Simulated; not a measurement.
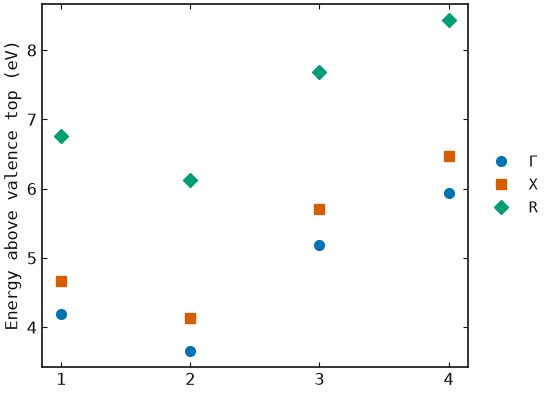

Lowest conduction level at each named k point, counted from the valence-band top at R, by several methods on one cell of cubic perovskite-type BaHfO3, space group Pm-3m, 5 atoms in the cell, relaxed with r2SCAN; cubic a = 4.177 Å. All runs are without spin-orbit coupling and carry no moments.

Question: Which column is which method? They are r2SCAN, PBE, PBE0 and HSE06.

Answer: 1 is r2SCAN; 2 is PBE; 3 is HSE06; 4 is PBE0.

```csv
method,program,Γ (eV),X (eV),R (eV)
PBE,unnamed code,3.66,4.13,6.12
r2SCAN,unnamed code,4.19,4.66,6.76
HSE06,unnamed code,5.18,5.71,7.68
PBE0,unnamed code,5.93,6.47,8.43
```

Question: Does HSE06 shift these levels rigidly from PBE?

Answer: The shifts are +1.52 eV at Γ, +1.58 eV at X and +1.56 eV at R, and at points that aren't plotted +1.72 eV (M): over the named points that both runs hold, a spread of 0.20 eV on a mean of 1.59 eV, so one shift describes them only roughly.

Settings. PBE: built-in PAW set, 6×6×6 k mesh, 420 eV cutoff, Fermi-Dirac smearing of 0.02 eV. r2SCAN: built-in PAW set, 6×6×6 k mesh, 500 eV cutoff, fixed occupations. HSE06: built-in PAW set, 4×4×4 k mesh, 420 eV cutoff, fixed occupations. PBE0: built-in PAW set, 4×4×4 k mesh, 420 eV cutoff, fixed occupations.

These are four of the 6 methods that were run on this cell. Spin-orbit coupling is left out, which matters for Hf. The cell comes from a database of computed structures, and whether it is the stable form of this composition wasn't checked. r2SCAN, HSE06 and PBE0: the PAW data sets were made with another functional. LDA, GGA and most meta-GGA functionals understate gaps.

Wall times with 5 atoms in the input: PBE single point, 1.2 s on 4 threads; r2SCAN single point, 3 s on 4 threads; PBE0 single point, 30 s on one NVIDIA H100 GPU, with 2 threads; HSE06 single point, 33 s on 4 threads. They ran on 2 to 4 threads of AMD EPYC 7R13 (Zen 3) or Arm Neoverse V2, plus one NVIDIA H100 GPU for one of the runs. This isn't a like-for-like benchmark. The hosts were shared, so the times are rough. The program was a development build.
